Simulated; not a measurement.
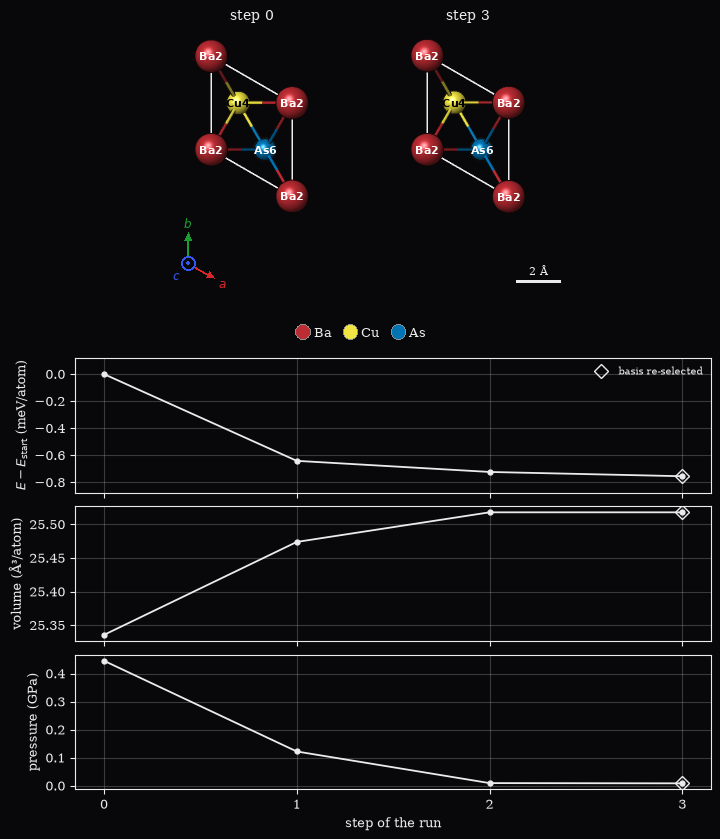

First and last geometry of a relaxation of solid BaCuAs (set up in P6_3/mmc), with the history of the run. Style: ball-and-stick. Shown: the cell of the calculation, along the c axis.

The calculation used DFT PBE, scalar-relativistic, plane waves, PAW. Set-up: plane-wave cutoff 420 eV; k-point mesh 12 × 12 × 4; occupations gaussian; smearing width 0.1 eV; no spin polarisation; cell and atoms relaxed; force threshold 0.005 eV/Å; at most 80 steps.

Question: What do the curves and the structures tell?

Answer: It converged. After 2 accepted moves (3 points after the start) the energy has fallen by 0.8 meV per atom. All forces vanish by symmetry, so only the cell relaxes. Pressure: 0.45 GPa at the start and 0.01 GPa at the end. At 1 point the geometry stayed and the basis and grid were re-selected for the new cell (energy shift of less than 0.05 meV per atom at most each time). The atoms keep their places relative to the cell (all moves are under 0.005 Å). Cell: a = b 4.339 → 4.367 Å (+0.7 %), c 9.324 → 9.269 Å (−0.6 %). Volume +0.7 %. Among the contacts that change: As–Cu 2.505 → 2.521 Å. The space group stays P6_3/mmc (No. 194).

Run time: the PBE cell relaxation behind this (6 atoms in its input) took 2 min of wall time on 2 threads of Arm Neoverse N1, with a peak memory of 0.68 GiB. Launch command: `dft run input.yaml --threads 2 --pin off --max-ram 5120MiB --backend cpu --events-out ev --progress --plain --runs-dir out`. The host was shared with other jobs. The program was a development build.
